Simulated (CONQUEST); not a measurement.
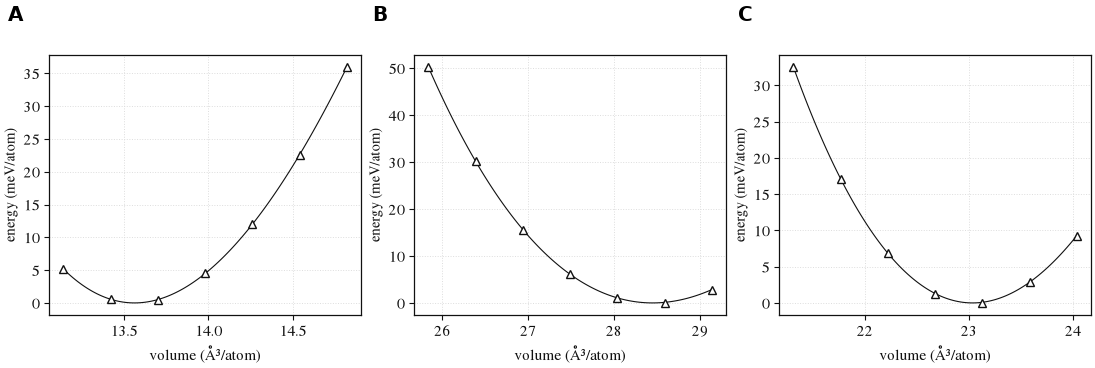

Each panel shows the energy against volume for one of these solids: AlAs, F-43m (No. 216); Cu₂S, P6_3/mmc (No. 194); InAs, F-43m (No. 216).

How it was computed, with CONQUEST 1.3: DFT in numerical atomic orbitals with pseudopotentials, no spin polarisation; energies at scaled volumes of the given cell, shape and fractions fixed, counted from the fit's minimum, third-order Birch-Murnaghan fit. Level: PBEsol.

Question: Which panel belongs to which solid?

Answer: A is Cu₂S (energy from 0.47 meV/atom to 35.94 meV/atom, V0 13.56 Å³/atom, B0 119 GPa); B is InAs (energy from 0.09 meV/atom to 50.23 meV/atom, V0 28.45 Å³/atom, B0 56.7 GPa); C is AlAs (energy from 0.02 meV/atom to 32.52 meV/atom, V0 23.03 Å³/atom, B0 72.6 GPa).

For Cu₂S, limits of the calculation: the atomic fractions, and in a volume scan the shape, are frozen while scaling, which makes layered, chain and framework solids too stiff.

Timing: 3 timed runs behind this (PBEsol equation of state) took 5.8 to 20 min of wall time each, on one thread of various Intel Xeon processors. The hosts were shared with other jobs, which can slow a run.
